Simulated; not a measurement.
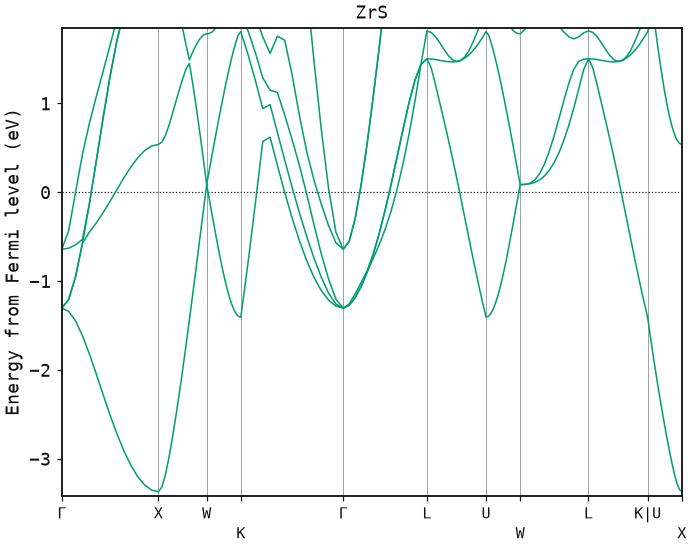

Band structure. Energies are counted from the Fermi level.

Q: Which Bravais lattice do the labels of the path belong to?

A: A face-centred cubic lattice: the path Γ–X–W–K–Γ–L–U–W–L–K|U–X runs through the special points of its Brillouin zone.

Structure: rocksalt ZrS, space group Fm-3m (No. 225), 2 atoms in the primitive cell; cubic a = 5.250 Å.

Computed with an electronic-structure code: LDA, built-in PAW, no spin polarisation, no spin-orbit coupling, 9×9×9 k mesh, 420 eV cutoff, Fermi-Dirac smearing of 0.05 eV.

Q: Is there a gap at the Fermi level?

A: A metal: 5 bands cross the Fermi level along this path.

Q: Which levels at X lie nearest to the Fermi level?

A: At X the nearest levels lie 3.37 eV below and 0.54 eV above the Fermi level.

The PAW data sets were made with another functional. The cell is at −9 GPa in this functional.

Cost: the LDA band structure behind this (2 atoms in its input) took 1.3 s of wall time on 2 threads of Intel Xeon 6975P-C (Granite Rapids), with a peak memory of 0.37 GiB. The host was shared, so the time is rough. The program was a development build.
